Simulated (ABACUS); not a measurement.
# Energy of VO2 along an even scaling of the cell

System: VO2 (C2/m, 3 atoms in the cell).
Method: Kohn-Sham DFT of a periodic cell, PBE, PseudoDojo NC SR 0.4.1 PBE standard, spin-polarised (ABACUS 3.10.1).

The 7 runs differ only in the geometry, by an even scaling of the cell at fixed fractional positions. The structure derives from a Materials Project entry.

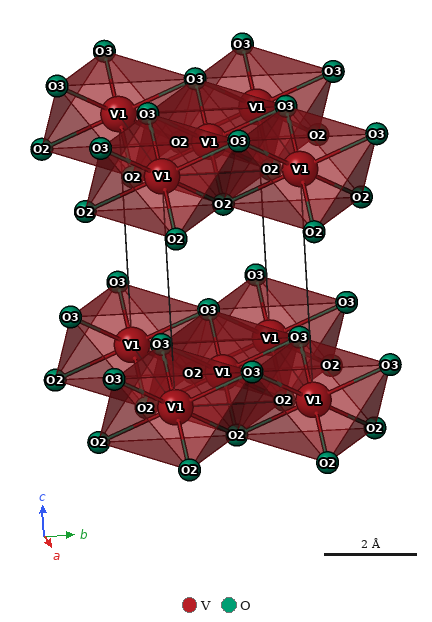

Figure 1. The structure of run 4 (polyhedral view of the cell 2 times as large as that of the calculation, set on its symmetry axes, seen slightly off an axis; polyhedra are completed across the faces of the cell; atoms are numbered from 1 in the order of the input).

## Input file of run 4
```
INPUT_PARAMETERS
suffix              VO2
calculation         scf
basis_type          pw
pseudo_dir          ./
symmetry            1
dft_functional      pbe
ecutwfc             84
pseudo_rcut         10
nspin               2
nbands              18
ks_solver           dav
smearing_method     fd
smearing_sigma      0.00367493
scf_thr             1e-08
scf_nmax            100
mixing_type         broyden
mixing_beta         0.4
cal_force           1
cal_stress          1
kpar                4
```

## File STRU of run 4
```
ATOMIC_SPECIES
V 50.9415 V.upf
O 15.9990 O.upf

LATTICE_CONSTANT
1.8897261246

LATTICE_VECTORS
2.5120750000 -1.5335970000 0.0000000000
2.5120750000 1.5335970000 0.0000000000
-1.5529080000 0.0000000000 4.8032290000

ATOMIC_POSITIONS
Direct

V
0.0
1
0.0000000000 0.0000000000 0.0000000000 1 1 1 mag 2

O
0.0
2
0.2616710000 0.2616710000 0.7989200000 1 1 1 mag 0
0.7383290000 0.7383290000 0.2010800000 1 1 1 mag 0
```

## File KPT of run 4
```
K_POINTS
0
Gamma
10 10 6 0 0 0
```

Command:
```bash
OMP_NUM_THREADS=1 mpirun -np 4 abacus > log
```

Run 5 differs from it as follows:
```diff
-2.5120750000 -1.5335970000 0.0000000000
-2.5120750000 1.5335970000 0.0000000000
--1.5529080000 0.0000000000 4.8032290000
+2.5287117431 -1.5437535675 0.0000000000
+2.5287117431 1.5437535675 0.0000000000
+-1.5631924587 0.0000000000 4.8350393906
```

## Results, with one run withheld

| run | volume per atom (Å³) | free energy per atom, from the lowest run given (meV) | pressure (GPa) |
| --- | --- | --- | --- |
| 1 | 11.596 | 2.13 | 3.44 |
| 2 | 11.843 | 0.00 | −0.69 |
| 3 | 12.090 | 3.89 | −4.39 |
| 4 | 12.336 | 13.18 | −7.70 |
| 5 | 12.583 | ? | ? |
| 6 | 12.830 | 45.70 | −13.30 |
| 7 | 13.077 | 67.95 | −15.66 |

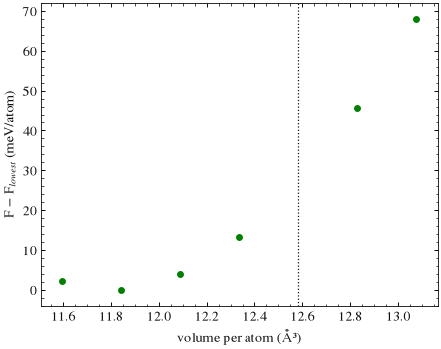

Figure 2. Free energy per atom of the runs given; the dotted line marks run 5.

Fit the runs given and predict run 5.

A cubic polynomial in V^(−2/3) (the Birch–Murnaghan form), fitted to the 6 runs given, misses them by at most 0.01 meV per atom. With x = V^(−2/3) − 0.18791 Å⁻², it reads F = 10.472 − 4213.9 x + 4.1756e+05 x² + 5.3052e+05 x³ (meV per atom). At run 5 it gives 27.29 meV per atom, and the run itself gives 27.28. The slope of the fit gives a pressure −dF/dV of −10.60 GPa there, and the run prints −10.66 GPa. The two needn't agree exactly: the fit is approximate, and the printed stress carries an error of its own. The fit has its minimum at 11.802 Å³ per atom, where V d²F/dV² gives 191 GPa. Cell shape and fractional positions are held, so this is the stiffness under even scaling; the relaxed bulk modulus wasn't computed and can be far lower in a crystal of layers, chains or molecules like this one.

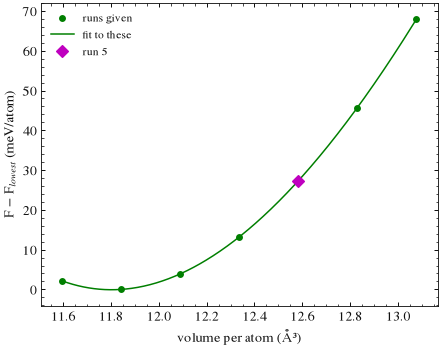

Figure 3. The fit and the withheld run.

## Some lines of the output (run 5)
```
[...]
 E_Fermi        0.5232622397         7.1193480081
 E_Fermi        0.5226831982         7.1114697444
 E_Fermi        0.5243532423         7.1341918596
 E_Fermi        0.5244721867         7.1358101816
 E_Fermi        0.5245596648         7.1370003823
 E_Fermi        0.5249759110         7.1426637030
 E_Fermi        0.5249825484         7.1427540090
 E_Fermi        0.5249952952         7.1429274382
 E_KS(sigma->0) -213.9274912325      -2910.6328396066
 E_Fermi        0.5250229778         7.1433040796
 final etot is -2910.6402542 eV
 EFERMI = 7.1433040796 eV
 TOTAL-PRESSURE: -106.598370 KBAR
 !FINAL_ETOT_IS -2910.6402541648667466 eV
```

Cost: 7 timed runs behind this (PBE equation of state; inputs of 3 atoms) took 88 s to 3.1 min of wall time each (median 2.9 min), on 4 MPI ranks of Intel Xeon Platinum 8259CL (Skylake/Cascade Lake). The hosts were shared with other jobs, which can slow a run.
